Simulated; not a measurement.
**In$_{2}$Ni$_{3}$S$_{2}$: a changed input and its effect**

System: In$_{2}$Ni$_{3}$S$_{2}$ (7 atoms in the cell).
Method of the first run: DFT PBE, scalar-relativistic, plane waves, PAW, no spin polarisation.

The structure derives from a Materials Project entry. Text and figures count atoms from 1; the logs count them from 0 in places.

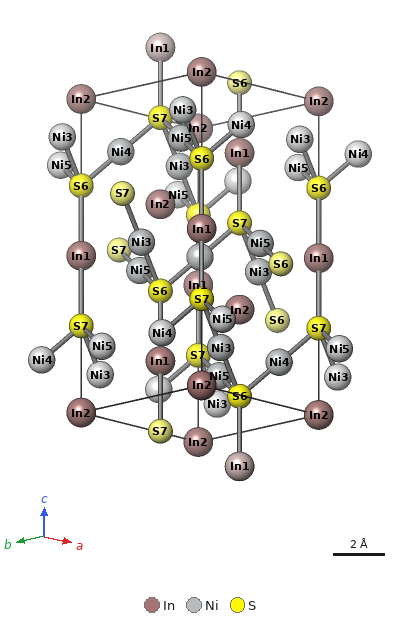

Figure 1. The structure as given in the input (ball-and-stick view of the cell 3 times as large as that of the calculation, set on its symmetry axes, seen at an oblique angle; neighbours outside the cell are drawn fainter; atoms are numbered from 1 in the order of the input).

## Input file, the first run
```yaml
crystal:
  lattice:
    - [2.7183026725, 1.5694127797, 4.5476649737]
    - [-2.7183026725, 1.5694127797, 4.5476649737]
    - [0.0, -3.1388255595, 4.5476649737]
  atoms:
    - { symbol: In, position: [0.5, 0.5, 0.5] }
    - { symbol: In, position: [0.0, 0.0, 0.0] }
    - { symbol: Ni, position: [0.5, 0.0, 0.0] }
    - { symbol: Ni, position: [0.0, 0.5, 0.0] }
    - { symbol: Ni, position: [0.0, 0.0, 0.5] }
    - { symbol: S, position: [0.7236440526, 0.7236440526, 0.7236440526] }
    - { symbol: S, position: [0.2763559474, 0.2763559474, 0.2763559474] }
basis:
  ecutwfc: 420
kpoints:
  mp_grid: { grid: [9, 9, 9] }
  band_path:
    path:
      - [[0.0, 0.0, 0.0], [0.5, 0.5, 0.5], [0.75393595, 0.24606405, 0.5]]
      - [[0.5, -0.24606405, 0.24606405], [0.5, 0.0, 0.0], [0.0, 0.0, 0.0], [0.37303202, -0.37303202, 0.0]]
      - [[0.62696798, 0.0, 0.37303202], [0.5, 0.0, 0.5], [0.0, 0.0, 0.0]]
    npoints: 14
hamiltonian:
  xc: pbe
scf:
  occupations: { method: gaussian, width: 0.1 }
  n_extra_bands: 17
output:
  forces: true
  stress: true
  eigenvalues: true
  populations: true
  dos: { projected: true, de: 0.02, nscf_kmesh: { grid: [14, 14, 14] } }
  bader: true
  write_density: true
  write_potential: true
  elf: true
  volumetric_format: npy
```

Launched with:
```bash
dft run input.yaml --threads 4 --pin off --max-ram 10240MiB --backend cpu --events-out ev --progress --plain --runs-dir out
```

Hardware: 4 threads of Arm Neoverse V1, 24 GiB of memory available, shared host.

## Output, shortened to warnings, some set-up lines, iterations and results (the first run)
```
Basis set: ecut = 420 eV, 2271 PW (Γ), exchange–correlation on 80×80×80 points (8 copies of the dense FFT grid, shifted against one another)
Symmetry: 12 space group operations
k-points: 85 of 729
Initial density: superposition of atomic densities (neutral atoms: chi_scale 0, normalization atom), corrected by the library's trained network
[...]
SCF iter   1: F=—  HF=-30521.886662 eV  |F-HF|=—  |Δ(HF+E_count)|=         —  Δρ=6.74e-3  dr2=2.28e-2  ethr=1.77e-3  ⟨swp⟩=5.4  Hψ=20439  notcnv=0  defer=488
SCF iter   2: F=—  HF=-30521.880083 eV  |F-HF|=—  |Δ(HF+E_count)|=   6.58e-3  Δρ=2.77e-3  dr2=6.77e-3  ethr=2.48e-5  ⟨swp⟩=2.0  Hψ=7194  notcnv=0  defer=545
SCF iter   3: F=—  HF=-30521.878822 eV  |F-HF|=—  |Δ(HF+E_count)|=   1.26e-3  Δρ=6.15e-4  dr2=7.13e-4  ethr=7.36e-6  ⟨swp⟩=2.1  Hψ=6429  notcnv=0  defer=545
SCF iter   4: F=—  HF=-30521.878668 eV  |F-HF|=—  |Δ(HF+E_count)|=   1.54e-4  Δρ=2.62e-4  dr2=1.62e-4  ethr=7.75e-7  ⟨swp⟩=2.0  Hψ=6350  notcnv=0  defer=545
SCF iter   5: F=—  HF=-30521.878621 eV  |F-HF|=—  |Δ(HF+E_count)|=   4.68e-5  Δρ=1.99e-4  dr2=4.13e-5  ethr=1.76e-7  ⟨swp⟩=2.0  Hψ=6343  notcnv=0  defer=545
SCF iter   6: F=—  HF=-30521.878623 eV  |F-HF|=—  |Δ(HF+E_count)|=   2.15e-6  Δρ=3.10e-5  dr2=1.97e-6  ethr=4.49e-8  ⟨swp⟩=2.4  Hψ=6241  notcnv=0  defer=545
SCF iter   7: F=—  HF=-30521.878623 eV  |F-HF|=—  |Δ(HF+E_count)|=   9.65e-8  Δρ=1.38e-5  dr2=2.44e-7  ethr=2.14e-9  ⟨swp⟩=2.1  Hψ=6615  notcnv=0  defer=545
SCF iter   8: F=-30521.878623 eV  HF=-30521.878623 eV  |F-HF|=7.88e-9  |Δ(HF+E_count)|=   4.87e-9  Δρ=3.33e-6  dr2=2.43e-8  ethr=1.09e-10  ⟨swp⟩=15.0  Hψ=39730  notcnv=0
SCF 1 converged in 8 iterations: F = -30521.878623 eV  dr2 = 2.43e-8
NSCF: frozen V_eff on 101 k-points
NSCF: frozen V_eff on 288 k-points
SCF converged after 8 iterations
Free energy (F): -30521.878623 eV
Harris-Foulkes:  -30521.878623 eV  (|F-HF|=7.88e-9)
Internal energy: -30521.861415 eV  (E = F + TS)
E sigma→0 (E₀):  -30521.870019 eV
Entropy (-TS):   -0.017208 eV (-2.458 meV/atom)
Fermi energy:    12.218498 eV
--- Per-component energies (eV) ---
  E_band       = -1119.251452
  E_kinetic    = 1553.207433
  E_local      = -16997.704641  (includes V_loc(G=0)·N_el)
  E_nonlocal   = 2708.574292
  E_hartree    = 7265.053353
  E_xc         = -880.340464
  E_vxc        = -703.074613  (∫ρ·V_xc dr)
  E_paw        = -14409.169229  (= ΣΔE_a)
  E_vpaw       = -2210.348557  (= ΣTr[D̂ρ^β])
  E_aug_tail   = 0.001604  (compensation charges beyond the density's cutoff)
  E_ewald      = -9761.483763
  E_smearing   = -0.017208  (= −TS)
  E_closure    = -0.000000  (closes the sum)
  Σ components = -30521.878623   (vs F -30521.878623, Δ=0.00e0)
--- Forces (eV/Å), atoms counted from 1 ---
  atom   1  In    -0.00000000    -0.00000000     0.00000000
  atom   2  In    -0.00000000     0.00000000    -0.00000000
  atom   3  Ni    -0.00000000    -0.00000000    -0.00000000
  atom   4  Ni    -0.00000000    -0.00000000    -0.00000000
  atom   5  Ni     0.00000000     0.00000000     0.00000000
  atom   6  S      0.00000000    -0.00000000     0.00126409
  atom   7  S     -0.00000000     0.00000000    -0.00126409
  max |Σ_I F_I| component: 6.94e-18 eV/Å
--- Stress (GPa, compression-positive) ---
       -0.006024       0.000000      -0.000000
        0.000000      -0.006024       0.000000
       -0.000000       0.000000      -0.014193
  P = ⅓ Tr σ = -0.0087 GPa (-0.087 kbar)
--- Löwdin populations: 7 sites ---
  site symbol       q [e]
     0     In     13.2984
     1     In     13.2456
     2     Ni     17.4689
     3     Ni     17.4689
     4     Ni     17.4689
     5      S      6.2211
     6      S      6.2211
  spilling = 0.006600 (of n_electrons = 92.000000)
--- Bader charges: 7 sites ---
  site symbol  charge [e]  shift [e]
     0     In      0.6209     0.0004
     1     In      0.6647     0.0001
     2     Ni      0.0362     0.0009
     3     Ni      0.0361     0.0009
     4     Ni      0.0361     0.0009
     5      S     -0.6969     0.0016
     6      S     -0.6970     0.0016
  estimated error of the sums over rays = 6.6e-4 e
```

The input of the second run differs as follows (lines with − go, lines with + come):
```diff
-  ecutwfc: 420
+  ecutwfc: 500
-  xc: pbe
+  xc: r2scan
```

What does this change do to the results?

The total energies belong to different methods, so their difference says nothing on which is more stable or more accurate. The pressure goes from −0.01 to −3.30 GPa. The largest force goes from 0.001 to 0.321 eV/Å. The functional changes from PBE to r2SCAN. The SCF takes 10 iterations against 8. The plane waves at Γ go from 2271 to 2951. On the same kind of shared host the second run took about 1.6 times as long.

## Output, shortened to warnings, some set-up lines, iterations and results (the second run)
```
Basis set: ecut = 500 eV, 2951 PW (Γ), exchange–correlation on 180×180×180 points (64 copies of the dense FFT grid, shifted against one another)
Symmetry: 12 space group operations
k-points: 85 of 729
Initial density: superposition of atomic densities (neutral atoms: chi_scale 0, normalization atom), corrected by the library's trained network
[...]
SCF iter   1: F=—  HF=-30574.349873 eV  |F-HF|=—  |Δ(HF+E_count)|=         —  Δρ=2.35e-2  dr2=5.13e-1  dr2_τ=1.64e-1  ethr=1.77e-3  ⟨swp⟩=5.5  Hψ=20742  notcnv=0  defer=488
SCF iter   2: F=—  HF=-30574.574285 eV  |F-HF|=—  |Δ(HF+E_count)|=   2.24e-1  Δρ=2.14e-2  dr2=2.99e-1  dr2_τ=4.60e-3  ethr=5.58e-4  ⟨swp⟩=2.8  Hψ=9067  notcnv=0  defer=782
SCF iter   3: F=—  HF=-30574.533783 eV  |F-HF|=—  |Δ(HF+E_count)|=   4.05e-2  Δρ=8.63e-3  dr2=6.46e-2  dr2_τ=5.02e-4  ethr=3.25e-4  ⟨swp⟩=2.0  Hψ=6594  notcnv=0  defer=782
SCF iter   4: F=—  HF=-30574.526981 eV  |F-HF|=—  |Δ(HF+E_count)|=   6.80e-3  Δρ=1.73e-3  dr2=2.36e-3  dr2_τ=1.16e-4  ethr=7.02e-5  ⟨swp⟩=1.2  Hψ=6254  notcnv=0  defer=782
SCF iter   5: F=—  HF=-30574.527430 eV  |F-HF|=—  |Δ(HF+E_count)|=   4.49e-4  Δρ=1.04e-3  dr2=9.29e-4  dr2_τ=2.00e-5  ethr=2.57e-6  ⟨swp⟩=2.0  Hψ=7788  notcnv=0  defer=782
SCF iter   6: F=—  HF=-30574.527609 eV  |F-HF|=—  |Δ(HF+E_count)|=   1.79e-4  Δρ=2.25e-4  dr2=9.89e-5  dr2_τ=1.09e-6  ethr=1.01e-6  ⟨swp⟩=2.0  Hψ=6516  notcnv=0  defer=782
SCF iter   7: F=—  HF=-30574.527682 eV  |F-HF|=—  |Δ(HF+E_count)|=   7.30e-5  Δρ=4.05e-4  dr2=1.55e-4  dr2_τ=5.83e-7  ethr=1.07e-7  ⟨swp⟩=2.0  Hψ=6719  notcnv=0  defer=782
SCF iter   8: F=—  HF=-30574.527669 eV  |F-HF|=—  |Δ(HF+E_count)|=   1.33e-5  Δρ=6.16e-5  dr2=2.78e-6  dr2_τ=2.70e-8  ethr=1.07e-7  ⟨swp⟩=2.0  Hψ=5710  notcnv=0  defer=782
SCF iter   9: F=—  HF=-30574.527669 eV  |F-HF|=—  |Δ(HF+E_count)|=   1.16e-7  Δρ=2.01e-5  dr2=3.48e-7  dr2_τ=1.68e-9  ethr=3.02e-9  ⟨swp⟩=2.0  Hψ=6650  notcnv=0  defer=782
SCF iter  10: F=-30574.527669 eV  HF=-30574.527669 eV  |F-HF|=2.33e-8  |Δ(HF+E_count)|=   3.58e-9  Δρ=5.65e-6  dr2=3.14e-8  dr2_τ=2.32e-10  ethr=1.09e-10  ⟨swp⟩=15.7  …
SCF 1 converged in 10 iterations: F = -30574.527669 eV  dr2 = 3.14e-8
NSCF: frozen V_eff on 101 k-points
NSCF: frozen V_eff on 288 k-points
SCF converged after 10 iterations
Free energy (F): -30574.527669 eV
Harris-Foulkes:  -30574.527669 eV  (|F-HF|=2.33e-8)
Internal energy: -30574.512817 eV  (E = F + TS)
E sigma→0 (E₀):  -30574.520243 eV
Entropy (-TS):   -0.014851 eV (-2.122 meV/atom)
Fermi energy:    12.150366 eV
--- Per-component energies (eV) ---
  E_band       = -1210.700219
  E_kinetic    = 1551.997005
  E_local      = -17029.695938  (includes V_loc(G=0)·N_el)
  E_nonlocal   = 2725.263564
  E_hartree    = 7291.861782
  E_xc         = -821.803294
  E_vxc        = -753.074705  (∫ρ·V_xc dr)
  E_paw        = -14531.464255  (= ΣΔE_a)
  E_vpaw       = -2338.328528  (= ΣTr[D̂ρ^β])
  E_aug_tail   = 0.000730  (compensation charges beyond the density's cutoff)
  E_vtau       = 49.438606  (kinetic-family band-sum trace: ∫τ·v_τ [+ j·A + Jᵃ·Aᵃ] dr)
  E_ewald      = -9761.483763
  E_core_change = 0.811352  (= ΣΔE_core)
  E_smearing   = -0.014851  (= −TS)
  E_closure    = -0.000000  (closes the sum)
  Σ components = -30574.527669   (vs F -30574.527669, Δ=0.00e0)
--- Forces (eV/Å), atoms counted from 1 ---
  atom   1  In    -0.00000000     0.00000000    -0.00000000
  atom   2  In    -0.00000000     0.00000000     0.00000000
  atom   3  Ni    -0.00000000    -0.00000000     0.00000000
  atom   4  Ni    -0.00000000    -0.00000000     0.00000000
  atom   5  Ni     0.00000000    -0.00000000     0.00000000
  atom   6  S      0.00000000    -0.00000000     0.32061717
  atom   7  S     -0.00000000     0.00000000    -0.32061717
  max |Σ_I F_I| component: 5.55e-17 eV/Å
--- Stress (GPa, compression-positive) ---
       -3.206625       0.000000      -0.000000
        0.000000      -3.206625       0.000000
       -0.000000       0.000000      -3.489631
  P = ⅓ Tr σ = -3.3010 GPa (-33.010 kbar)
--- Löwdin populations: 7 sites ---
  site symbol       q [e]
     0     In     13.2678
     1     In     13.2097
     2     Ni     17.4690
     3     Ni     17.4690
     4     Ni     17.4690
     5      S      6.2586
     6      S      6.2586
  spilling = 0.006503 (of n_electrons = 92.000000)
--- Bader charges: 7 sites ---
  site symbol  charge [e]  shift [e]
     0     In      0.6459     0.0004
     1     In      0.6976     0.0001
     2     Ni      0.0596     0.0014
     3     Ni      0.0595     0.0014
     4     Ni      0.0595     0.0014
     5      S     -0.7610     0.0024
     6      S     -0.7610     0.0024
  estimated error of the sums over rays = 7.5e-4 e
```

## The two runs side by side

| quantity | the first run | the second run |
| --- | --- | --- |
| outcome | converged | converged |
| free energy per atom (eV) | −4360.2684 | −4367.7897 |
| energy per atom, smearing taken to zero (eV) | −4360.2671 | −4367.7886 |
| gap on the mesh (eV) | 0.00 | 0.00 |
| pressure (GPa) | −0.01 | −3.30 |
| largest force (eV/Å) | 0.001 | 0.321 |
| SCF iterations | 8 | 10 |
| irreducible k-points | 85 | 85 |
| plane waves at Γ | 2271 | 2951 |
| wall time (shared host) | 64 s | 1.8 min |

For both runs: The run has no spin polarisation, so a magnetic state may lie lower.
